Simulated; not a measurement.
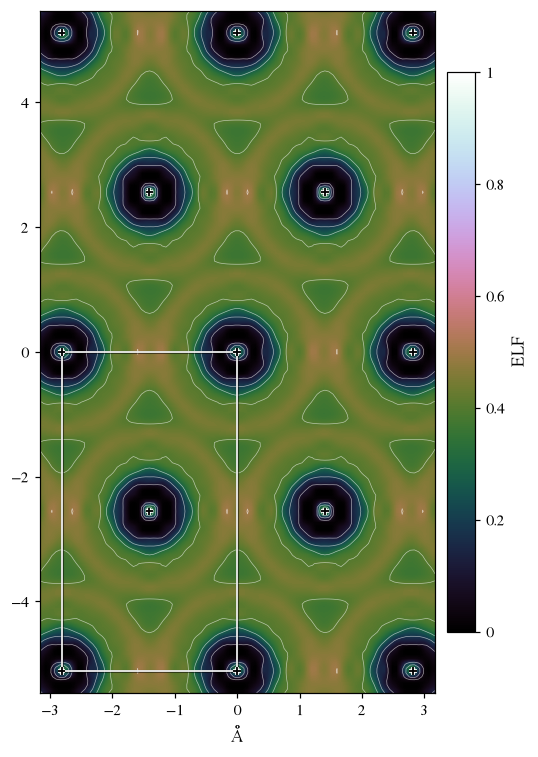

The ELF on a plane through atoms (crosses mark nuclei in the plane).

All numbers below come from DFT PBE, scalar-relativistic, plane waves, PAW.

Candidates:
A. Ga₂O₃, a = 5.06 Å, b = 5.06 Å, c = 13.62 Å, α = 90.00°, β = 90.00°, γ = 120.00°. Space group R-3c.
B. ZrN, a = 4.59 Å, b = 4.59 Å, c = 4.59 Å, α = 90.00°, β = 90.00°, γ = 90.00°. Space group Fm-3m; a cell that goes back to a database of computed crystals (as listed there, or changed since), not necessarily the ambient phase; computed without spin polarisation.
C. Ge, a = 2.82 Å, b = 5.12 Å, c = 2.69 Å, α = 90.00°, β = 90.00°, γ = 90.00°. Space group Cmmm; a cell that goes back to a database of computed crystals (as listed there, or changed since), not necessarily the ambient phase.

> Which candidate gave the map?

Candidate C: Ge on the (001) plane of the conventional cell, which holds Ge. Ge–Ge (2.82 Å): the ELF is about 0.45 at the midpoint. Ge–Ge (2.92 Å): the ELF is about 0.40 at the midpoint.

Wall-clock times: PBE single point (2 runs, 2 to 10 atoms), 6.6 to 8.1 s each on 1 to 2 threads of Arm Neoverse V2; PBE cell relaxation (2 atoms), 14 s on one thread of Arm Neoverse V1. Each time covers all that its run computed. The hosts were shared with other jobs. The program was a development build.
